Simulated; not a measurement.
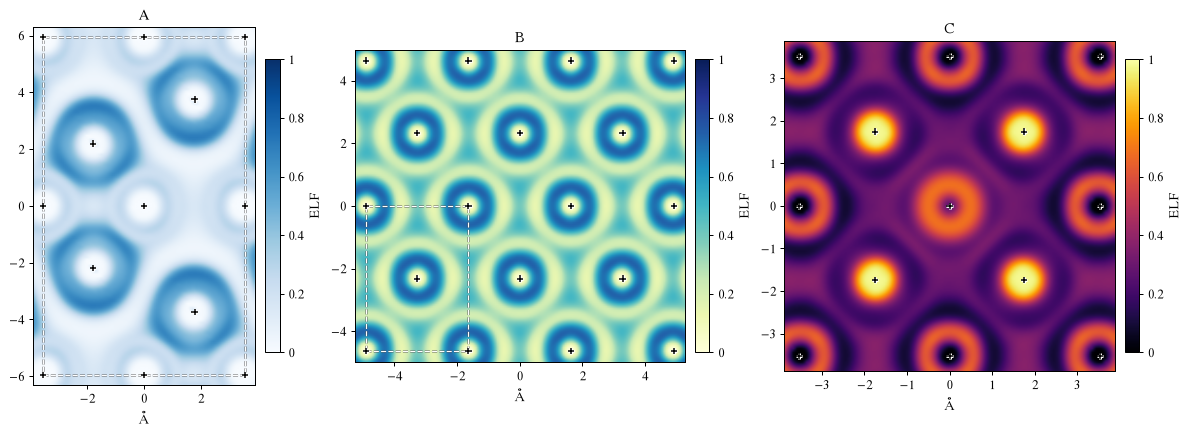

The ELF of 3 systems, each on a plane through atoms (crosses mark nuclei in the plane).

All numbers below come from DFT PBEsol, scalar-relativistic, plane waves, PAW.

System 1: Ta, the (110) plane of the conventional cell. Space group Im-3m; computed without spin polarisation.

System 2: Ti3Co12Ir, the (100) plane of the conventional cell. Space group Im-3m; the program warned that a starting moment wasn't kept; spin-polarised, but the moments vanished.

```yaml
crystal:
  lattice:
    - [7.05539, 0.00000, 0.00000]
    - [0.00000, 7.05539, 0.00000]
    - [0.00000, 0.00000, 7.05539]
  atoms:
    - { symbol: Ir, position: [0.00000, 0.00000, 0.00000] }
    - { symbol: Ir, position: [0.50000, 0.50000, 0.50000] }
    - { symbol: Ti, position: [0.00000, 0.00000, 0.50000] }
    - { symbol: Ti, position: [0.50000, 0.50000, 0.00000] }
    - { symbol: Ti, position: [0.00000, 0.50000, 0.00000] }
    - { symbol: Ti, position: [0.50000, 0.00000, 0.50000] }
    - { symbol: Ti, position: [0.50000, 0.00000, 0.00000] }
    - { symbol: Ti, position: [0.00000, 0.50000, 0.50000] }
    - { symbol: Co, position: [0.00000, 0.24733, 0.75267] }
    - { symbol: Co, position: [0.50000, 0.74733, 0.25267] }
    - { symbol: Co, position: [0.00000, 0.24733, 0.24733] }
    - { symbol: Co, position: [0.50000, 0.74733, 0.74733] }
    - { symbol: Co, position: [0.50000, 0.25267, 0.25267] }
    - { symbol: Co, position: [0.00000, 0.75267, 0.75267] }
    - { symbol: Co, position: [0.00000, 0.75267, 0.24733] }
    - { symbol: Co, position: [0.50000, 0.25267, 0.74733] }
    - { symbol: Co, position: [0.24733, 0.00000, 0.75267] }
    - { symbol: Co, position: [0.74733, 0.50000, 0.25267] }
    - { symbol: Co, position: [0.24733, 0.00000, 0.24733] }
    - { symbol: Co, position: [0.74733, 0.50000, 0.74733] }
    - { symbol: Co, position: [0.75267, 0.00000, 0.24733] }
    - { symbol: Co, position: [0.25267, 0.50000, 0.74733] }
    - { symbol: Co, position: [0.25267, 0.50000, 0.25267] }
    - { symbol: Co, position: [0.75267, 0.00000, 0.75267] }
    - { symbol: Co, position: [0.25267, 0.25267, 0.50000] }
    - { symbol: Co, position: [0.75267, 0.75267, 0.00000] }
    - { symbol: Co, position: [0.24733, 0.24733, 0.00000] }
    - { symbol: Co, position: [0.74733, 0.74733, 0.50000] }
    - { symbol: Co, position: [0.75267, 0.24733, 0.00000] }
    - { symbol: Co, position: [0.25267, 0.74733, 0.50000] }
    - { symbol: Co, position: [0.24733, 0.75267, 0.00000] }
    - { symbol: Co, position: [0.74733, 0.25267, 0.50000] }
```

System 3: TlInTe2, the (11̄0) plane of the conventional cell. Space group I4/mcm.

```
CELL_PARAMETERS angstrom
8.40585 0.00000 0.00000
0.00000 8.40585 0.00000
0.00000 0.00000 7.13023
ATOMIC_POSITIONS crystal
Tl 0.00000 0.00000 0.25000
Tl 0.50000 0.50000 0.75000
Tl 0.00000 0.00000 0.75000
Tl 0.50000 0.50000 0.25000
In 0.00000 0.50000 0.25000
In 0.50000 0.00000 0.75000
In 0.50000 0.00000 0.25000
In 0.00000 0.50000 0.75000
Te 0.18456 0.68456 0.00000
Te 0.68456 0.18456 0.50000
Te 0.31544 0.18456 0.00000
Te 0.81544 0.68456 0.50000
Te 0.81544 0.31544 0.00000
Te 0.31544 0.81544 0.50000
Te 0.18456 0.31544 0.50000
Te 0.68456 0.81544 0.00000
```

Q: Which map belongs to which system?

A: Panel A is system 3, TlInTe2: the plane holds In and Te. In–Te (2.83 Å): the ELF peaks at about 0.65 in the valence shell of Te, 1.3 Å from its nucleus, and is about 0.60 at the midpoint. Panel B is system 1, Ta: the plane holds Ta. Ta–Ta (2.84 Å): the ELF is about 0.30 at the midpoint: no localised pair shows between them. Panel C is system 2, Ti3Co12Ir: the plane holds Ir, Ti and Co. Co–Ir (2.47 Å): the ELF is about 0.35 at the midpoint.

Cost: 3 timed runs behind this (PBEsol cell relaxation) needed 3.3 s to 6.8 min of wall time each, on 2 threads of Arm Neoverse V2 or Intel Xeon 6975P-C (Granite Rapids). Launch command: `dft run input.yaml --threads 2 --pin off --max-ram 5120MiB --backend cpu --events-out ev --progress --plain --runs-dir out`. The hosts were shared, so the times are rough. The program was a development build.
